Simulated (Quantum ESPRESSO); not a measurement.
**Single-point calculation of TiAu (part 1 of 2)**

The run: single-point calculation of TiAu (P-6m2, 2 atoms in the cell). Method and program: Kohn-Sham DFT of a periodic cell, r2SCAN, SG15 PBE 1.2, no spin polarisation (Quantum ESPRESSO 7.5).

The structure derives from a Materials Project entry. The volume is scaled by 1.04.

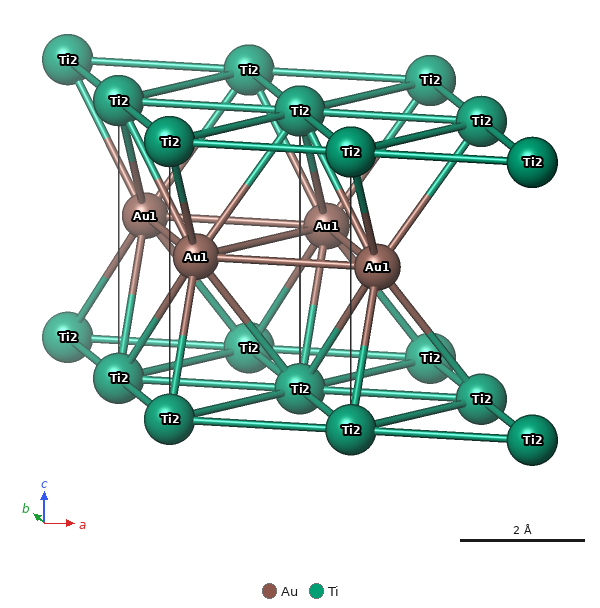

The structure as given in the input (ball-and-stick view of the cell of the calculation, repeated 2 × 2 × 1, seen slightly off an axis; atoms are numbered from 1 in the order of the input). An atom can appear more than once, as a periodic image. Near neighbours in the periodic cell (some may lie outside the picture): Au has 6 Au at 3.03 Å and 6 Ti at 2.89 Å; Ti has 6 Au at 2.89 Å and 6 Ti at 3.03 Å.

### The input
```
&CONTROL
  calculation = 'scf'
  prefix = 'pwscf'
  outdir = './tmp'
  pseudo_dir = './pseudo'
  tprnfor = .true.
  tstress = .true.
  disk_io = 'nowf'
/
&SYSTEM
  ibrav = 0
  nat = 2
  ntyp = 2
  ecutwfc = 70
  nbnd = 23
  input_dft = 'r2scan'
  occupations = 'smearing'
  smearing = 'fd'
  degauss = 0.00367493
  nosym = .true.
  nr1 = 36
  nr2 = 36
  nr3 = 48
/
&ELECTRONS
  conv_thr = 1d-08
  electron_maxstep = 120
  mixing_beta = 0.5
/
ATOMIC_SPECIES
Au   196.9666 Au_ONCV_PBE-1.2.upf
Ti    47.8670 Ti_ONCV_PBE-1.2.upf
CELL_PARAMETERS angstrom
   3.0257761701    0.0000000000    0.0000000000
  -1.5128880851    2.6203990295    0.0000000000
   0.0000000000    0.0000000000    4.6139461619
ATOMIC_POSITIONS crystal
Au     0.3333333333    0.6666666667    0.5000000000
Ti     0.0000000000    0.0000000000    0.0000000000
K_POINTS automatic
6 6 4 0 0 0
```

Launched with:
```bash
OMP_NUM_THREADS=1 mpirun -n 2 pw.x -nk 2 -in pw.in > pw.out
```

### Log
```
This program is part of the open-source Quantum ESPRESSO suite
     for quantum simulation of materials; please cite
         "P. Giannozzi et al., J. Phys.:Condens. Matter 21 395502 (2009);
         "P. Giannozzi et al., J. Phys.:Condens. Matter 29 465901 (2017);
         "P. Giannozzi et al., J. Chem. Phys. 152 154105 (2020);
          URL
     in publications or presentations arising from this work. More details at

     IMPORTANT: XC functional enforced from input :
     Exchange-correlation= R2SCAN
                           (   0   0   0   0   0 497 498)
     Any further DFT definition will be discarded
     Please, verify this is what you really want

     K-points division:     npool     =       2
     Subspace diagonalization in iterative solution of the eigenvalue problem:
     a serial algorithm will be used

     G-vector sticks info
     --------------------
     sticks:   dense  smooth     PW     G-vecs:    dense   smooth      PW
     Sum         637     637    199                19583    19583    3573

     Using Slab Decomposition

     bravais-lattice index     =            0
     lattice parameter (alat)  =       5.7179  a.u.
     unit-cell volume          =     246.8729 (a.u.)^3
     number of atoms/cell      =            2
     number of atomic types    =            2
     number of electrons       =        31.00
     number of Kohn-Sham states=           23
     kinetic-energy cutoff     =      70.0000  Ry
     charge density cutoff     =     280.0000  Ry
     scf convergence threshold =      1.0E-08
     mixing beta               =       0.5000
     number of iterations used =            8  plain     mixing
     Exchange-correlation= R2SCAN
                           (   0   0   0   0   0 497 498)

     celldm(1)=   5.717888  celldm(2)=   0.000000  celldm(3)=   0.000000
     celldm(4)=   0.000000  celldm(5)=   0.000000  celldm(6)=   0.000000

     crystal axes: (cart. coord. in units of alat)
               a(1) = (   1.000000   0.000000   0.000000 )
               a(2) = (  -0.500000   0.866025   0.000000 )
               a(3) = (   0.000000   0.000000   1.524880 )

     reciprocal axes: (cart. coord. in units 2 pi/alat)
               b(1) = (  1.000000  0.577350 -0.000000 )
               b(2) = (  0.000000  1.154701  0.000000 )
               b(3) = (  0.000000 -0.000000  0.655789 )

     PseudoPot. # 1 for Au read from file:
     Au_ONCV_PBE-1.2.upf
     Pseudo is Norm-conserving, Zval = 19.0
     Generated using ONCVPSP code by D. R. Hamann
     Using radial grid of  602 points,  8 beta functions with:
                l(1) =   0
                l(2) =   0
                l(3) =   1
                l(4) =   1
                l(5) =   2
                l(6) =   2
                l(7) =   3
                l(8) =   3

     PseudoPot. # 2 for Ti read from file:
     Ti_ONCV_PBE-1.2.upf
     Pseudo is Norm-conserving, Zval = 12.0
     Generated using ONCVPSP code by D. R. Hamann
     Using radial grid of  602 points,  6 beta functions with:
                l(1) =   0
                l(2) =   0
                l(3) =   1
                l(4) =   1
                l(5) =   2
                l(6) =   2

     atomic species   valence    mass     pseudopotential
     Au               19.00   196.96660     Au( 1.00)
     Ti               12.00    47.86700     Ti( 1.00)

     No symmetry found

   Cartesian axes

     site n.     atom                  positions (alat units)
         1        Au     tau(   1) = (  -0.0000000   0.5773503   0.7624401  )
         2        Ti     tau(   2) = (   0.0000000   0.0000000   0.0000000  )

     number of k points=    76  Fermi-Dirac smearing, width (Ry)=  0.0037
                       cart. coord. in units 2pi/alat
        k(    1) = (   0.0000000   0.0000000   0.0000000), wk =   0.0138889
        k(    2) = (   0.0000000   0.0000000   0.1639473), wk =   0.0277778
        k(    3) = (   0.0000000   0.0000000  -0.3278946), wk =   0.0138889
        k(    4) = (   0.0000000   0.1924501   0.0000000), wk =   0.0277778
        k(    5) = (   0.0000000   0.1924501   0.1639473), wk =   0.0277778
        k(    6) = (   0.0000000   0.1924501  -0.3278946), wk =   0.0277778
        k(    7) = (   0.0000000   0.1924501  -0.1639473), wk =   0.0277778
        k(    8) = (   0.0000000   0.3849002   0.0000000), wk =   0.0277778
        k(    9) = (   0.0000000   0.3849002   0.1639473), wk =   0.0277778
        k(   10) = (   0.0000000   0.3849002  -0.3278946), wk =   0.0277778
        k(   11) = (   0.0000000   0.3849002  -0.1639473), wk =   0.0277778
        k(   12) = (   0.0000000  -0.5773503   0.0000000), wk =   0.0138889
        k(   13) = (   0.0000000  -0.5773503   0.1639473), wk =   0.0277778
        k(   14) = (   0.0000000  -0.5773503  -0.3278946), wk =   0.0138889
        k(   15) = (   0.1666667   0.0962250   0.0000000), wk =   0.0277778
        k(   16) = (   0.1666667   0.0962250   0.1639473), wk =   0.0277778
        k(   17) = (   0.1666667   0.0962250  -0.3278946), wk =   0.0277778
        k(   18) = (   0.1666667   0.0962250  -0.1639473), wk =   0.0277778
        k(   19) = (   0.1666667   0.2886751   0.0000000), wk =   0.0277778
        k(   20) = (   0.1666667   0.2886751   0.1639473), wk =   0.0277778
        k(   21) = (   0.1666667   0.2886751  -0.3278946), wk =   0.0277778
        k(   22) = (   0.1666667   0.2886751  -0.1639473), wk =   0.0277778
        k(   23) = (   0.1666667   0.4811252   0.0000000), wk =   0.0277778
        k(   24) = (   0.1666667   0.4811252   0.1639473), wk =   0.0277778
        k(   25) = (   0.1666667   0.4811252  -0.3278946), wk =   0.0277778
        k(   26) = (   0.1666667   0.4811252  -0.1639473), wk =   0.0277778
        k(   27) = (   0.1666667  -0.4811252   0.0000000), wk =   0.0277778
        k(   28) = (   0.1666667  -0.4811252   0.1639473), wk =   0.0277778
        k(   29) = (   0.1666667  -0.4811252  -0.3278946), wk =   0.0277778
        k(   30) = (   0.1666667  -0.4811252  -0.1639473), wk =   0.0277778
        k(   31) = (   0.1666667  -0.2886751   0.0000000), wk =   0.0277778
        k(   32) = (   0.1666667  -0.2886751   0.1639473), wk =   0.0277778
        k(   33) = (   0.1666667  -0.2886751  -0.3278946), wk =   0.0277778
        k(   34) = (   0.1666667  -0.2886751  -0.1639473), wk =   0.0277778
        k(   35) = (   0.1666667  -0.0962250   0.0000000), wk =   0.0277778
        k(   36) = (   0.1666667  -0.0962250   0.1639473), wk =   0.0277778
        k(   37) = (   0.1666667  -0.0962250  -0.3278946), wk =   0.0277778
        k(   38) = (   0.1666667  -0.0962250  -0.1639473), wk =   0.0277778
        k(   39) = (   0.3333333   0.1924501   0.0000000), wk =   0.0277778
        k(   40) = (   0.3333333   0.1924501   0.1639473), wk =   0.0277778
        k(   41) = (   0.3333333   0.1924501  -0.3278946), wk =   0.0277778
        k(   42) = (   0.3333333   0.1924501  -0.1639473), wk =   0.0277778
        k(   43) = (   0.3333333   0.3849002   0.0000000), wk =   0.0277778
        k(   44) = (   0.3333333   0.3849002   0.1639473), wk =   0.0277778
        k(   45) = (   0.3333333   0.3849002  -0.3278946), wk =   0.0277778
        k(   46) = (   0.3333333   0.3849002  -0.1639473), wk =   0.0277778
        k(   47) = (   0.3333333   0.5773503   0.0000000), wk =   0.0277778
        k(   48) = (   0.3333333   0.5773503   0.1639473), wk =   0.0277778
        k(   49) = (   0.3333333   0.5773503  -0.3278946), wk =   0.0277778
        k(   50) = (   0.3333333   0.5773503  -0.1639473), wk =   0.0277778
        k(   51) = (   0.3333333  -0.3849002   0.0000000), wk =   0.0277778
        k(   52) = (   0.3333333  -0.3849002   0.1639473), wk =   0.0277778
        k(   53) = (   0.3333333  -0.3849002  -0.3278946), wk =   0.0277778
        k(   54) = (   0.3333333  -0.3849002  -0.1639473), wk =   0.0277778
        k(   55) = (   0.3333333  -0.1924501   0.0000000), wk =   0.0277778
        k(   56) = (   0.3333333  -0.1924501   0.1639473), wk =   0.0277778
        k(   57) = (   0.3333333  -0.1924501  -0.3278946), wk =   0.0277778
        k(   58) = (   0.3333333  -0.1924501  -0.1639473), wk =   0.0277778
        k(   59) = (   0.3333333   0.0000000   0.0000000), wk =   0.0277778
        k(   60) = (   0.3333333   0.0000000   0.1639473), wk =   0.0277778
        k(   61) = (   0.3333333   0.0000000  -0.3278946), wk =   0.0277778
        k(   62) = (   0.3333333   0.0000000  -0.1639473), wk =   0.0277778
        k(   63) = (  -0.5000000  -0.2886751   0.0000000), wk =   0.0138889
        k(   64) = (  -0.5000000  -0.2886751   0.1639473), wk =   0.0277778
        k(   65) = (  -0.5000000  -0.2886751  -0.3278946), wk =   0.0138889
        k(   66) = (  -0.5000000  -0.0962250   0.0000000), wk =   0.0277778
        k(   67) = (  -0.5000000  -0.0962250   0.1639473), wk =   0.0277778
        k(   68) = (  -0.5000000  -0.0962250  -0.3278946), wk =   0.0277778
        k(   69) = (  -0.5000000  -0.0962250  -0.1639473), wk =   0.0277778
        k(   70) = (  -0.5000000   0.0962250   0.0000000), wk =   0.0277778
        k(   71) = (  -0.5000000   0.0962250   0.1639473), wk =   0.0277778
        k(   72) = (  -0.5000000   0.0962250  -0.3278946), wk =   0.0277778
        k(   73) = (  -0.5000000   0.0962250  -0.1639473), wk =   0.0277778
        k(   74) = (  -0.5000000  -0.8660254   0.0000000), wk =   0.0138889
        k(   75) = (  -0.5000000  -0.8660254   0.1639473), wk =   0.0277778
        k(   76) = (  -0.5000000  -0.8660254  -0.3278946), wk =   0.0138889

     Dense  grid:    19583 G-vectors     FFT dimensions: (  36,  36,  48)

     WARNING: libxc functional with ID  497 depends
      on external parameters: check the user_guide of
      QE if you need to modify them or to check their
      default values.

     WARNING: libxc functional with ID  498 depends
      on external parameters: check the user_guide of
      QE if you need to modify them or to check their
      default values.

     Initial potential from superposition of free atoms

     starting charge      30.8678, renormalised to      31.0000
     Starting wfcs are random

     Self-consistent Calculation

     iteration #  1     ecut=    70.00 Ry     beta= 0.50
     Davidson diagonalization with overlap
     ethr =  1.00E-02,  avg # of iterations =  9.4

     total energy              =    -390.07730844 Ry
     estimated scf accuracy    <      25.19522627 Ry

     iteration #  2     ecut=    70.00 Ry     beta= 0.50
     Davidson diagonalization with overlap
     ethr =  1.00E-02,  avg # of iterations =  1.0

     total energy              =    -390.14266514 Ry
     estimated scf accuracy    <       5.70030559 Ry

     iteration #  3     ecut=    70.00 Ry     beta= 0.50
     Davidson diagonalization with overlap
     ethr =  1.00E-02,  avg # of iterations =  1.0

     total energy              =    -390.10102626 Ry
     estimated scf accuracy    <       0.53793182 Ry

     iteration #  4     ecut=    70.00 Ry     beta= 0.50
     Davidson diagonalization with overlap
     ethr =  1.74E-03,  avg # of iterations =  1.1

     total energy              =    -390.13915086 Ry
     estimated scf accuracy    <       0.24494269 Ry

     iteration #  5     ecut=    70.00 Ry     beta= 0.50
     Davidson diagonalization with overlap
     ethr =  7.90E-04,  avg # of iterations =  1.2

     total energy              =    -390.15313571 Ry
     estimated scf accuracy    <       0.00183162 Ry

     iteration #  6     ecut=    70.00 Ry     beta= 0.50
     Davidson diagonalization with overlap
     ethr =  5.91E-06,  avg # of iterations =  4.8

     total energy              =    -390.15324536 Ry
     estimated scf accuracy    <       0.00019816 Ry

     iteration #  7     ecut=    70.00 Ry     beta= 0.50
     Davidson diagonalization with overlap
     ethr =  6.39E-07,  avg # of iterations =  2.2

     total energy              =    -390.15324849 Ry
     estimated scf accuracy    <       0.00025781 Ry

     iteration #  8     ecut=    70.00 Ry     beta= 0.50
     Davidson diagonalization with overlap
     ethr =  6.39E-07,  avg # of iterations =  1.0

     total energy              =    -390.15325853 Ry
     estimated scf accuracy    <       0.00000391 Ry

     iteration #  9     ecut=    70.00 Ry     beta= 0.50
     Davidson diagonalization with overlap
     ethr =  1.26E-08,  avg # of iterations =  1.6

     total energy              =    -390.15325877 Ry
     estimated scf accuracy    <       0.00000075 Ry

     iteration # 10     ecut=    70.00 Ry     beta= 0.50
     Davidson diagonalization with overlap
     ethr =  2.42E-09,  avg # of iterations =  1.0

     total energy              =    -390.15325879 Ry
     estimated scf accuracy    <       0.00000006 Ry

     iteration # 11     ecut=    70.00 Ry     beta= 0.50
     Davidson diagonalization with overlap
     ethr =  1.83E-10,  avg # of iterations =  1.8

     total energy              =    -390.15325880 Ry
     estimated scf accuracy    <       0.00000001 Ry

     iteration # 12     ecut=    70.00 Ry     beta= 0.50
     Davidson diagonalization with overlap
     ethr =  3.59E-11,  avg # of iterations =  1.1

     End of self-consistent calculation

          k = 0.0000 0.0000 0.0000 (  2453 PWs)   bands (ev):

   -92.9553 -44.1558 -43.2184 -43.0507 -43.0507 -19.2703 -18.9232 -18.9232
     7.2100   9.8302  11.2829  11.2829  12.1823  12.1823  15.0390  15.9650
    16.8637  16.8637  18.2323  18.2323  22.3758  30.4146  33.1468

          k = 0.0000 0.0000 0.1639 (  2429 PWs)   bands (ev):

   -92.9553 -44.1594 -43.2144 -43.0507 -43.0507 -19.2751 -18.9233 -18.9233
     7.6332  10.0282  11.2546  11.2546  12.1660  12.1660  13.2389  16.0570
    16.9771  16.9771  18.2363  18.2363  24.7738  29.9938  31.9560

          k = 0.0000 0.0000-0.3279 (  2448 PWs)   bands (ev):

   -92.9553 -44.1629 -43.2103 -43.0507 -43.0507 -19.2799 -18.9234 -18.9234
     8.1693  10.9461  11.0530  11.2303  11.2303  12.1436  12.1436  15.9968
    17.1254  17.1254  18.2040  18.2040  28.9491  29.0959  30.7723

          k = 0.0000 0.1925 0.0000 (  2449 PWs)   bands (ev):

   -92.9543 -44.1439 -43.2154 -43.0752 -43.0571 -19.2586 -19.0119 -18.9435
     7.9873  10.1512  11.0613  11.5498  11.7224  12.0408  15.4162  15.7558
    16.5408  17.3272  18.2385  19.5698  22.3402  28.0651  30.4401

          k = 0.0000 0.1925 0.1639 (  2450 PWs)   bands (ev):

   -92.9543 -44.1466 -43.2123 -43.0755 -43.0571 -19.2621 -19.0116 -18.9437
     8.3867  10.3108  11.0553  11.4350  11.6902  12.0649  13.8284  16.2770
    16.7175  17.4027  18.1718  18.5964  24.9921  28.4053  30.9170

          k = 0.0000 0.1925-0.3279 (  2446 PWs)   bands (ev):

   -92.9543 -44.1491 -43.2091 -43.0757 -43.0571 -19.2656 -19.0113 -18.9438
     8.9135  10.7379  10.9445  11.1612  11.6705  12.0740  12.6343  16.3037
    16.9777  17.5491  18.0333  18.0741  28.5738  29.4495  29.8833

          k = 0.0000 0.1925-0.1639 (  2450 PWs)   bands (ev):

   -92.9543 -44.1466 -43.2123 -43.0755 -43.0571 -19.2621 -19.0116 -18.9437
     8.3867  10.3108  11.0553  11.4350  11.6902  12.0649  13.8284  16.2770
    16.7175  17.4027  18.1718  18.5964  24.9921  28.4053  30.9104

          k = 0.0000 0.3849 0.0000 (  2455 PWs)   bands (ev):

   -92.9523 -44.1202 -43.2094 -43.1240 -43.0700 -19.2349 -19.1864 -18.9839
     9.4079  10.4138  10.6194  11.7727  11.8557  12.7339  15.4562  15.4635
    16.9406  18.2391  18.4304  22.3059  22.3091  22.8414  27.2117

          k = 0.0000 0.3849 0.1639 (  2441 PWs)   bands (ev):

   -92.9523 -44.1208 -43.2081 -43.1248 -43.0700 -19.2360 -19.1853 -18.9842
     9.5156  10.3232  10.8285  11.8477  11.9979  12.7190  14.6114  15.9609
    17.0475  17.9002  18.5266  19.5177  22.9577  25.8298  28.0160

          k = 0.0000 0.3849-0.3279 (  2446 PWs)   bands (ev):

   -92.9523 -44.1214 -43.2068 -43.1255 -43.0700 -19.2370 -19.1844 -18.9845
     9.6824  10.1683  11.0507  11.9309  12.2230  12.6973  14.0594  16.0474
    17.6299  17.6517  17.8706  18.5446  23.4822  26.0955  29.7647

          k = 0.0000 0.3849-0.1639 (  2441 PWs)   bands (ev):

   -92.9523 -44.1208 -43.2081 -43.1248 -43.0700 -19.2360 -19.1853 -18.9842
     9.5156  10.3232  10.8285  11.8477  11.9979  12.7190  14.6114  15.9609
    17.0475  17.9002  18.5266  19.5177  22.9577  25.8298  28.0160

          k = 0.0000-0.5774 0.0000 (  2434 PWs)   bands (ev):

   -92.9513 -44.1083 -43.2064 -43.1483 -43.0764 -19.2721 -19.2230 -19.0040
     9.4862  10.2452  10.7665  11.6454  13.3337  13.7843  15.3274  15.5793
    16.4799  18.2345  19.1382  20.1508  23.1088  24.3680  25.7308

          k = 0.0000-0.5774 0.1639 (  2436 PWs)   bands (ev):

   -92.9513 -44.1078 -43.2061 -43.1493 -43.0764 -19.2709 -19.2228 -19.0044
     9.5024  10.0622  10.9811  11.7477  13.3304  13.9044  15.2547  15.9875
    16.5248  17.8035  19.1450  19.3867  21.5915  24.0098  26.8331

          k = 0.0000-0.5774-0.3279 (  2460 PWs)   bands (ev):

   -92.9513 -44.1074 -43.2057 -43.1503 -43.0764 -19.2695 -19.2227 -19.0048
     9.5580   9.9101  11.0811  11.8585  13.3256  14.4253  14.8152  16.4911
    16.6428  17.4139  18.5693  19.1485  20.5818  23.6867  28.6191

          k = 0.1667 0.0962 0.0000 (  2449 PWs)   bands (ev):

   -92.9543 -44.1439 -43.2154 -43.0752 -43.0571 -19.2586 -19.0119 -18.9435
     7.9873  10.1512  11.0613  11.5498  11.7224  12.0408  15.4162  15.7558
    16.5408  17.3272  18.2385  19.5698  22.3402  28.0651  30.4401

          k = 0.1667 0.0962 0.1639 (  2450 PWs)   bands (ev):

   -92.9543 -44.1466 -43.2123 -43.0755 -43.0571 -19.2621 -19.0116 -18.9437
     8.3867  10.3108  11.0553  11.4350  11.6902  12.0649  13.8284  16.2770
    16.7175  17.4027  18.1718  18.5964  24.9921  28.4053  30.9104

          k = 0.1667 0.0962-0.3279 (  2446 PWs)   bands (ev):

   -92.9543 -44.1491 -43.2091 -43.0757 -43.0571 -19.2656 -19.0113 -18.9438
     8.9135  10.7379  10.9445  11.1612  11.6705  12.0740  12.6343  16.3037
    16.9777  17.5491  18.0333  18.0741  28.5738  29.4495  29.8832

          k = 0.1667 0.0962-0.1639 (  2450 PWs)   bands (ev):

   -92.9543 -44.1466 -43.2123 -43.0755 -43.0571 -19.2621 -19.0116 -18.9437
     8.3867  10.3108  11.0553  11.4350  11.6902  12.0649  13.8284  16.2770
    16.7175  17.4027  18.1718  18.5964  24.9921  28.4053  30.9104
```

Time and hardware: the r2SCAN single point behind this (2 atoms in its input) took 1.8 min on 2 MPI ranks of Arm Neoverse V2. The host was shared with other jobs, which can slow a run.
